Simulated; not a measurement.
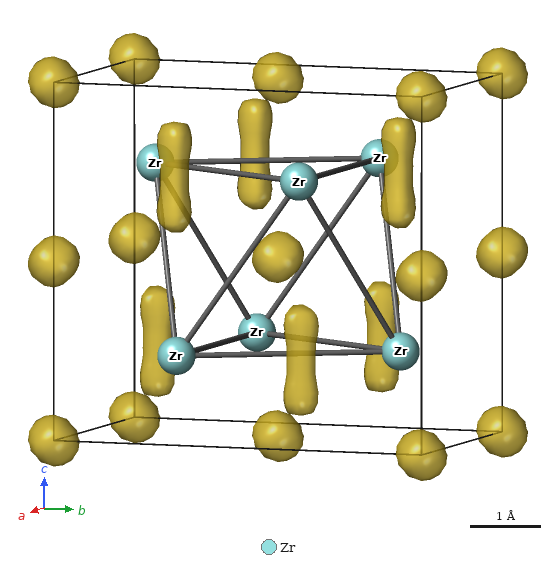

*Zr. Isosurface of the electron localisation function at 0.65 (yellow), seen slightly off an axis. Only the valence region is drawn (cores and ρ < 0.01 e/Å³ removed). Sticks mark near contacts.*

Space group Cmcm; changed on purpose from its base cell (strain +0.0300 x Voigt [1, 0, 0, 0, 0, 0], atoms carried along); computed pressure about −6 GPa in this cell.

Method: DFT PBEsol, scalar-relativistic, plane waves, PAW.

In a PAW calculation such maps are meaningful between the atoms, not at the nuclei.

**Describe the localisation domains.**

The ELF exceeds this value in eight pockets between the atoms, centred on no nucleus (multi-centre or interstitial), counted in one cell of 4 atoms. Any copies at cell faces, edges or corners count once. There are no localised bonds or lone pairs at this value.

Values along some short contacts:
Zr–Zr (3.18 Å): the ELF is about 0.20 at the midpoint; no shared electron pair shows on this line. Zr–Zr (3.26 Å): the ELF is about 0.25 at the midpoint (no shared electron pair shows on this line).

**Does the calculation give a band gap?**

It is metallic or semimetallic at this level of theory: no gap opens.

Cost: the PBEsol single point behind this (2 atoms in its input) took 26 s (wall time) on one thread of Arm Neoverse V1, with a peak memory of 0.58 GiB. Command: `dft run input.yaml --threads 1 --pin off --max-ram 2560MiB --backend cpu --events-out ev --progress --plain --runs-dir out`. The host was shared, and the program was a development build.
